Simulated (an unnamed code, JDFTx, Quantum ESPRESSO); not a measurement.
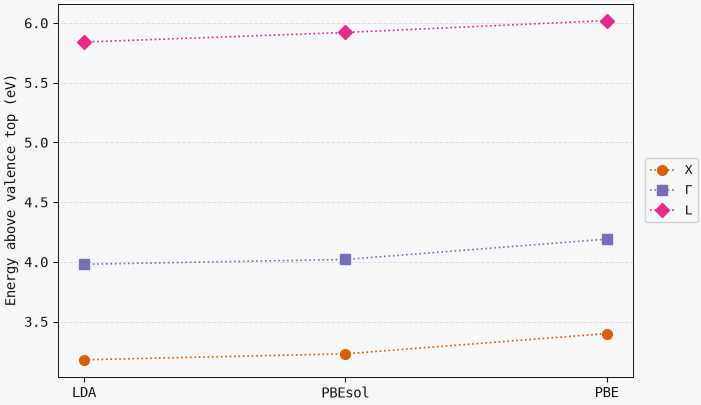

Lowest conduction level at each named k point, counted from the valence-band top at Γ, by several methods on one cell of antifluorite-type Li2S, space group Fm-3m, 3 atoms in the primitive cell; cubic a = 5.727 Å. All runs are without spin-orbit coupling and carry no moments.

```
method      program  X (eV)  Γ (eV)  L (eV)
   LDA  unnamed LAPW    3.18    3.98    5.84
PBEsol        JDFTx    3.23    4.02    5.92
   PBE        JDFTx    3.40    4.19    6.02
```

What does r2SCAN give? It was run as: r2SCAN, SG15 PBE 1.2, 6×6×6 k mesh, 952 eV cutoff, Fermi-Dirac smearing of 0.05 eV (Quantum ESPRESSO).

A meta-GGA of this kind opens the gap over the LDA and GGA values shown, the highest of which is 3.40 eV (PBE) at X. r2SCAN gives 3.89 eV at X, 4.80 eV at Γ and 6.77 eV at L, which is +0.49 eV from PBE at X.

How do the methods rank at X?

From low to high: LDA 3.18, PBEsol 3.23, PBE 3.40, r2SCAN 3.89 eV. Too close to rank are LDA against PBEsol (different programs, potentials and cutoffs).

Do the methods agree on which of these conduction levels is lowest?

Yes: all put it at X.

Settings. LDA: all-electron LAPW, 8×8×8 k mesh, Fermi-Dirac smearing of 0.05 eV (unnamed code). PBEsol: PseudoDojo-SR-PBEsol-0.4.1-standard with smoothed tails, 8×8×8 k mesh, 1007 eV cutoff, Fermi-Dirac smearing of 0.05 eV (JDFTx). PBE: PseudoDojo-SR-PBE-0.5-standard, 8×8×8 k mesh, 1007 eV cutoff, Fermi-Dirac smearing of 0.05 eV (JDFTx).

The runs come from different programs and meshes, which adds differences of its own. LDA, GGA and most meta-GGA functionals understate gaps. r2SCAN: the potentials were made for another functional.

Wall times with 3 atoms in the input: LDA single point in the unnamed code, 2.4 s on 2 threads. Each time covers all that its run computed. The hosts were shared, so the times are rough. The unnamed code was a development build. Quantum ESPRESSO was version 7.5.
